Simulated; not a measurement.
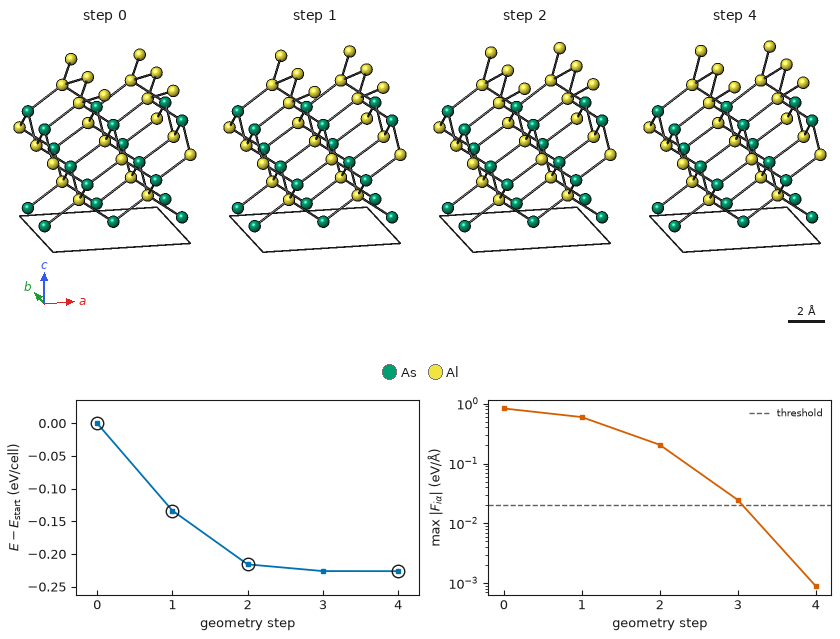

Frames of a constrained relaxation of a slab of composition Al4As3 (cut from the F-43m phase), marked on the history of the run. Style: ball-and-stick. Shown: the 2 × 2 repeat of the cell, outlined in the plane, without the vacuum, slightly off an axis.

Case: Al over the place (1/4, 2/4) of the surface cell, its height relaxed. The slab is the (1 0 0) face of AlAs with Al on it. 6 atoms are held fixed.

These are results of DFT PBEsol, scalar-relativistic, plane waves, PAW, not measurements. Settings: plane-wave cutoff 420 eV; k-point mesh 7 × 7 × 1; occupations gaussian; smearing width 0.05 eV; collinear spin; dipole correction; atoms relaxed in a fixed cell; force threshold 0.02 eV/Å; at most 25 steps.

### What happens along the run?

The largest move is that of an Al atom, 0.48 Å along the normal (+c). As stays in place. The cell stays as it was. Some distances before and after: Al–Al 2.424 → 2.643 Å. Among the angles between lasting bonds that change: Al–Al–Al 111.7° → 98.8°, As–Al–Al 83.2° → 89.8°, As–Al–Al 123.9° → 128.0°. The energy falls by 0.226 eV per cell of the calculation in 4 geometry steps. Largest force component left free by the constraints: 0.83 eV/Å at the start, 0.0009 eV/Å at the end. The program noted that the starting moments weren't kept. The run may lie on a higher electronic state than the lowest, so the end point isn't shown to be the ground-state structure. From step 0 to 1: an Al atom moves most (0.19 Å), energy −0.133 eV per cell of the calculation. From step 1 to 2: an Al atom moves most (0.19 Å), energy −82.3 meV per cell of the calculation. From step 2 to 4: an Al atom moves most (0.09 Å), energy −10.4 meV per cell of the calculation.

```
step  E − E(0), meV/atom  largest force component, eV/Å
   0                0.00                         0.8326
   1              -19.07                         0.5974
   2              -30.82                         0.2057
   3              -32.29                         0.0247
   4              -32.31                         0.0009
```

Limits of the set-up: the periodic images lie only 4.0 Å apart, so the values are limited by the cell's size.

Time and hardware: the PBEsol relaxation behind this (7 atoms in its input) took 5.4 min (wall time) on 2 threads of Arm Neoverse V2, with a peak memory of 0.81 GiB. Launch command: `dft run input.yaml --threads 2 --pin off --max-ram 5120MiB --backend cpu --events-out ev --progress --plain --runs-dir out`. The host was shared, and the program was a development build.
